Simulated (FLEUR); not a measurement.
# Energy of Ge along an even scaling of the cell

System: Ge (Cmmm, 1 atom in the cell).
Method: Kohn-Sham DFT of a periodic cell, LDA, all-electron, no spin polarisation (FLEUR MaX-R8.1 (later development tree)).

The 5 runs differ only in the geometry, by an even scaling of the cell at fixed fractional positions. The structure derives from a Materials Project entry.

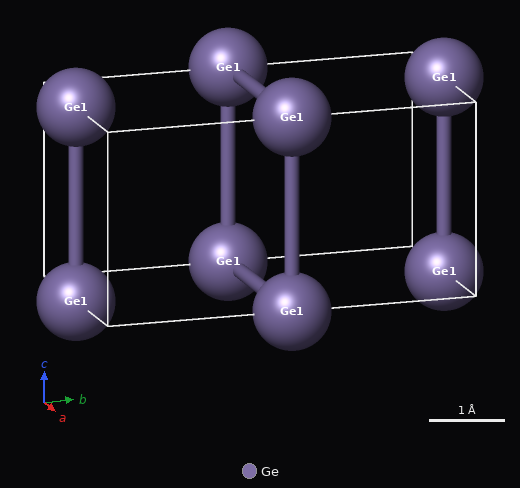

Figure 1. The structure of run 3 (ball-and-stick view of the cell 2 times as large as that of the calculation, set on its symmetry axes, seen slightly off an axis; atoms are numbered from 1 in the order of the input). An atom can appear more than once, as a periodic image.

**Input of run 3**
```
<?xml version="1.0" encoding="UTF-8" standalone="no"?>
<fleurInput fleurInputVersion="0.39">
   <comment>
      Ge                                                                                                  
   </comment>
   <calculationSetup>
      <cutoffs Kmax="4.24" Gmax="13.2" GmaxXC="13.2" numbands="0"/>
      <scfLoop itmax="60" minDistance="0.00001" maxIterBroyd="15" imix="Anderson" alpha="0.05" precondParam="0.0" spinf="2.0" sdNocoIR="T"/>
      <coreElectrons ctail="T" frcor="F" kcrel="0" coretail_lmax="0"/>
      <xcFunctional name="vwn" relativisticCorrections="F"/>
      <magnetism jspins="1"/>
      <soc l_soc="F" theta="0.0" phi="0.0" spav="F"/>
      <expertModes spex="0" secvar="F"/>
      <geometryOptimization l_f="F" forcealpha="1.0" forcemix="BFGS" epsdisp="0.00001" epsforce="0.00001"/>
      <ldaU l_linMix="F" mixParam="0.05" spinf="1.0"/>
   </calculationSetup>
   <cell>
      <bzIntegration valenceElectrons="22.0" mode="hist" fermiSmearingEnergy="0.00183747">
         <kPointListSelection listName="default-1"/>
         <!-- k-points included here -->
         <xi:include xmlns:xi="http://www.w3.org/2001/XInclude" href="kpts.xml"> </xi:include>
      </bzIntegration>
      <!-- symmetry operations included here -->
      <xi:include xmlns:xi="http://www.w3.org/2001/XInclude" href="sym.xml"> </xi:include>
      <bulkLattice scale="1.0000000000">
         <bravaisMatrix>
            <row-1>    2.6402289652587654    -4.9142630226402932     0.0000000000000000</row-1>
            <row-2>    2.6402289652587654     4.9142630226402932     0.0000000000000000</row-2>
            <row-3>    0.0000000000000000     0.0000000000000000     5.0989176109055823</row-3>
         </bravaisMatrix>
      </bulkLattice>
   </cell>
   <atomSpecies>
      <species name="Germanium (Ge)" element="Ge" atomicNumber="32">
         <mtSphere radius="2.31" gridPoints="781" logIncrement="0.016"/>
         <atomicCutoffs lmax="9" lnonsphr="9"/>
         <electronConfig flipSpins="F">
            <coreConfig>(1s1/2) (2s1/2) (2p1/2) (2p3/2)</coreConfig>
            <valenceConfig>(3s1/2) (3p1/2) (3p3/2) (4s1/2) (3d3/2) (3d5/2) (4p1/2) (4p3/2)</valenceConfig>
            <stateOccupation state="(4p1/2)" spinUp="0.333333" spinDown="0.333333"/>
            <stateOccupation state="(4p3/2)" spinUp="0.666667" spinDown="0.666667"/>
         </electronConfig>
         <energyParameters s="4" p="4" d="3" f="4"/>
         <lo type="SCLO" l="0" n="3" eDeriv="0"/>
         <lo type="SCLO" l="1" n="3" eDeriv="0"/>
         <lo type="SCLO" l="1" n="3" eDeriv="1"/>
         <lo type="HELO" l="2" n="4" eDeriv="0"/>
         <lo type="HELO" l="2" n="4" eDeriv="1"/>
         <lo type="SCLO" l="3" n="4" eDeriv="2"/>
      </species>
   </atomSpecies>
   <atomGroups>
      <atomGroup species="Germanium (Ge)">
         <relPos label="                   1">1.000/2.000 1.000/2.000 .0000000000</relPos>
         <force calculate="T" relaxXYZ="TTT"/>
      </atomGroup>
   </atomGroups>
   <output dos="F" band="F" slice="F">
      <checks vchk="F" cdinf="F"/>
      <bandDOS minEnergy="-.5*Htr" maxEnergy="0.5*Htr" sigma="0.015" storeEVData="T"/>
      <vacuumDOS vacdos="F" integ="F" star="F" nstars="0" locx1="0.0" locy1="0.0" locx2="0.0" locy2="0.0" nstm="0" tworkf="0.0"/>
      <unfoldingBand unfoldBand="F" supercellX="1" supercellY="1" supercellZ="1"/>
      <plotting iplot="0" polar="F">
         <plot TwoD="T" vec1="  1.0  0.0  0.0" vec2="  0.0  1.0  0.0" vec3="  0.0  0.0  1.0" zero="  0.0  0.0  0.0" file="plot"/>
      </plotting>
      <chargeDensitySlicing numkpt="0" minEigenval="0.0" maxEigenval="0.0" nnne="0" pallst="F"/>
      <specialOutput eonly="F"/>
      <moessbauerParams electricFieldGradient="T" isomerShift="T" coreHyperfine="T" valenceHyperfine="T"/>
      <magneticCircularDichroism mcd="F" energyLo="-10.0" energyUp="0.0"/>
   </output>
  <!-- We include the file relax.xml here to enable relaxations (see documentation) -->
  <xi:include xmlns:xi="http://www.w3.org/2001/XInclude" href="relax.xml"> <xi:fallback/> </xi:include>
</fleurInput>
```

Command:
```bash
inpgen -f crystal.txt -profile fastHighL; fleur_MPI
```

Lattice vectors (Å) and fractional positions of run 3:
```
   1.397149   -2.600516    0.000000
   1.397149    2.600516    0.000000
   0.000000    0.000000    2.698231
Ge  0.500000  0.500000  0.000000
```

Run 2 has the same physical settings and fractional positions; its lattice vectors (Å) are:
```
   1.378266   -2.565370    0.000000
   1.378266    2.565370    0.000000
   0.000000    0.000000    2.661764
```

**Results, with one run withheld**

```csv
run,volume per atom (Å³),"free energy per atom, from the lowest run given (meV)"
1,18.431,0.00
2,18.823,?
3,19.607,28.24
4,20.391,60.88
5,20.783,80.41
```

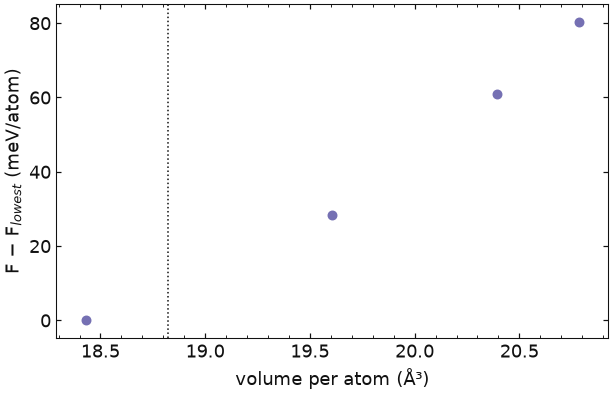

Figure 2. Free energy per atom of the runs given; the dotted line marks run 2.

Fit the runs given and predict run 2.

A quadratic polynomial in V^(−2/3) (the Birch–Murnaghan form), fitted to the 4 runs given, misses them by at most 0.04 meV per atom. With x = V^(−2/3) − 0.13678 Å⁻², it reads F = 34.168 − 8237.2 x + 4.6046e+05 x² (meV per atom). At run 2 it gives 6.26 meV per atom, and the run itself gives 6.21. The fit has no minimum inside this range.

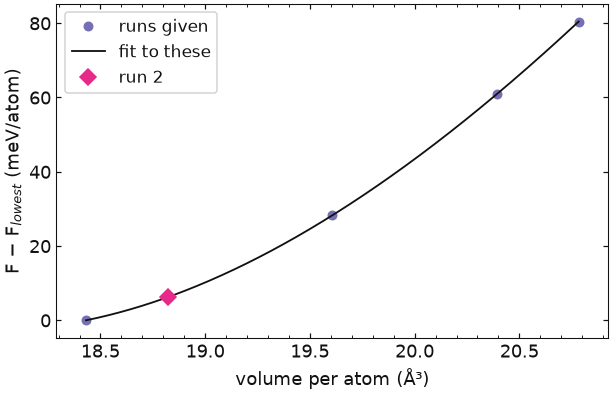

Figure 3. The fit and the withheld run.

**Output (run 2)**
```
Welcome to FLEUR        (www.flapw.de)
      MaX-Release 8.1          (www.max-centre.eu)

 ========== k-point set info ==========
 Selected k-point list: default-1
 k-point list type: mesh
 11 x 11 x 10
 Number of k points: 216

 ------------Calculation Setup---------------------------
 Number of MPI-tasks      :            1
 Number of PE/node        :            1
 Number of OMP-threads    :            1
 Most efficient MPI parallelization for:
           1           2           3           4           6           8           9          12          18          24          27          36          54          72         108         216
 Additional eigenvalue parallelization possible
 Number of basis functions:          218
 Approximate size of matrices (H+S) per k-point:         0.001 GB
 --------------------------------------------------------

 Iteration:     1   Distance:       4.78798837 me/bohr^3

 Iteration:     2   Distance:       4.40954140 me/bohr^3

 Iteration:     3   Distance:       1.91820731 me/bohr^3

 Iteration:     4   Distance:       0.20960617 me/bohr^3

 Iteration:     5   Distance:       0.19003274 me/bohr^3

 Iteration:     6   Distance:       0.02936002 me/bohr^3

 Iteration:     7   Distance:       0.02105697 me/bohr^3

 Iteration:     8   Distance:       0.00299781 me/bohr^3

 Iteration:     9   Distance:       0.00049439 me/bohr^3

 Iteration:    10   Distance:       0.00046426 me/bohr^3

 Iteration:    11   Distance:       0.00002148 me/bohr^3

 Iteration:    12   Distance:       0.00000904 me/bohr^3

 ********************************************************************
 Run finished successfully
 Stop message:
   all done
 ********************************************************************
```

Run times: 5 timed runs behind this (LDA equation of state) took 85 s to 1.7 min of wall time each (median 97 s), on one thread of Intel Xeon at 2.5 GHz (Skylake/Cascade Lake). The hosts were shared, so the times are rough.
